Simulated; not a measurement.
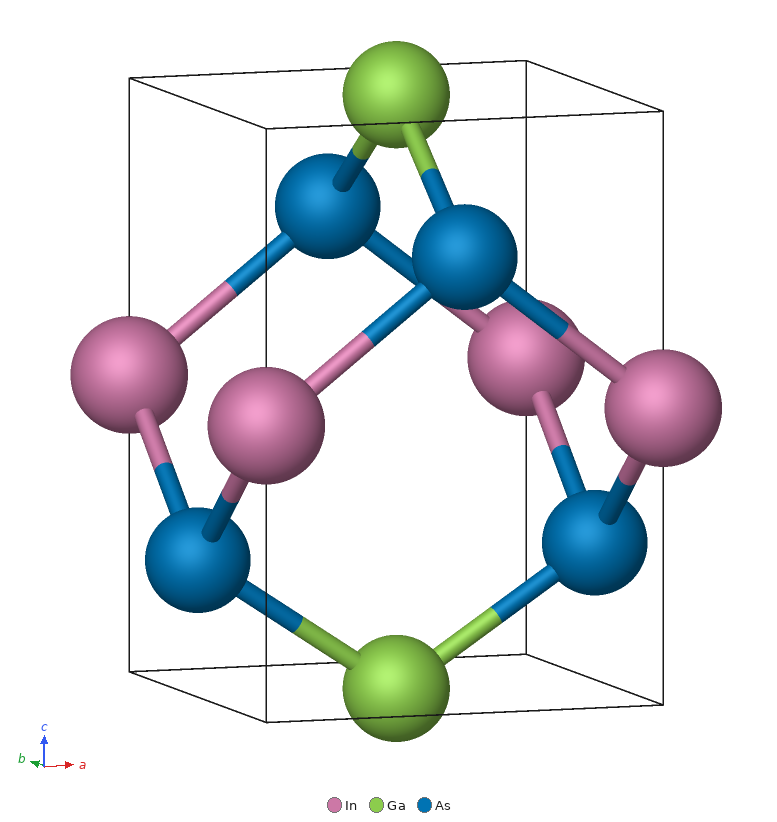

We look at a ball-and-stick model of the crystal slightly off an axis. The edges of the simulation cell are marked.

Full input:
```yaml
crystal:
  lattice:
    - [4.2090815502, 0.0, 0.0]
    - [0.0, 4.2090815502, 0.0]
    - [0.0, 0.0, 5.9997409559]
  atoms:
    - { symbol: In, position: [0.0, 0.0, 0.5] }
    - { symbol: Ga, position: [0.5, 0.5, 0.0] }
    - { symbol: As, position: [0.5, 0.0, 0.7692714417] }
    - { symbol: As, position: [0.0, 0.5, 0.2307285583] }
basis:
  ecutwfc: 500
kpoints:
  mp_grid: { grid: [10, 10, 8] }
  band_path:
    path:
      - [[0.0, 0.0, 0.0], [0.0, 0.5, 0.0], [0.5, 0.5, 0.0], [0.0, 0.0, 0.0], [0.0, 0.0, 0.5], [0.0, 0.5, 0.5], [0.5, 0.5, 0.5], [0.0, 0.0, 0.5]]
      - [[0.0, 0.5, 0.0], [0.0, 0.5, 0.5]]
      - [[0.5, 0.5, 0.0], [0.5, 0.5, 0.5]]
    npoints: 14
hamiltonian:
  xc: r2scan
scf:
  occupations: { method: gaussian, width: 0.1 }
  n_extra_bands: 10
output:
  forces: true
  stress: true
  eigenvalues: true
  populations: true
  dos: { projected: true, de: 0.02, nscf_kmesh: { grid: [15, 15, 12] } }
  bader: true
  write_density: true
  write_potential: true
  elf: true
  volumetric_format: npy
```
Run as:
```sh
dft run input.yaml --threads 1 --pin off --max-ram 2560MiB --backend cpu --events-out ev --progress --plain --runs-dir out
```

All computed values are from the program, DFT r2SCAN, scalar-relativistic, plane waves, PAW. Settings: cutoff 500 eV, Brillouin-zone sampling on a 10×10×8 mesh, Gaussian smearing of 0.1 eV, no spin polarisation.

Predict the Bader charges.

Answer. In +0.82 e; Ga +0.76 e; As -0.79 e.

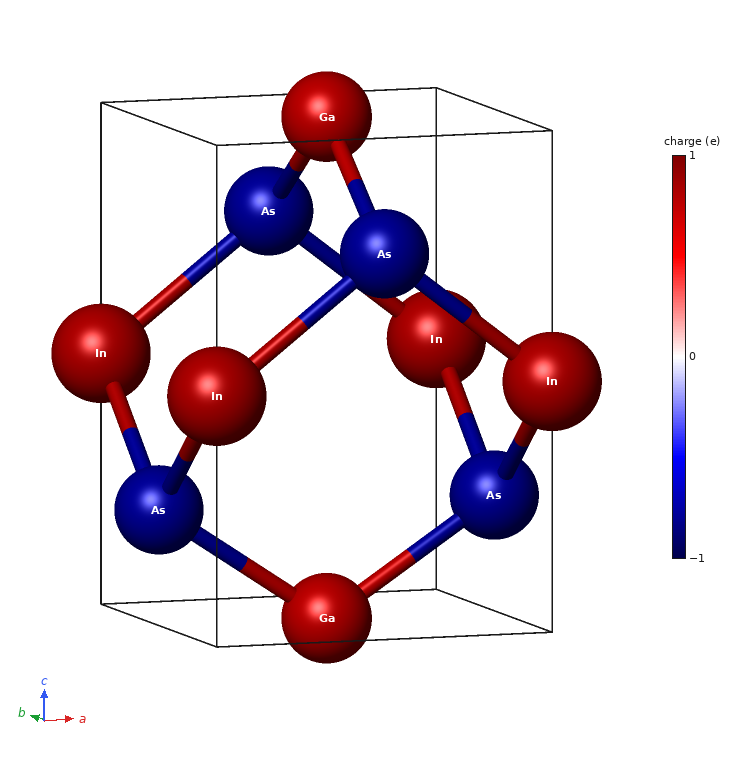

The atoms coloured by those charges.

Origin of the cell: a structure listed in the Materials Project. Earlier steps of the study may have refined or changed the cell and positions. It was the input of a calculation with the program.
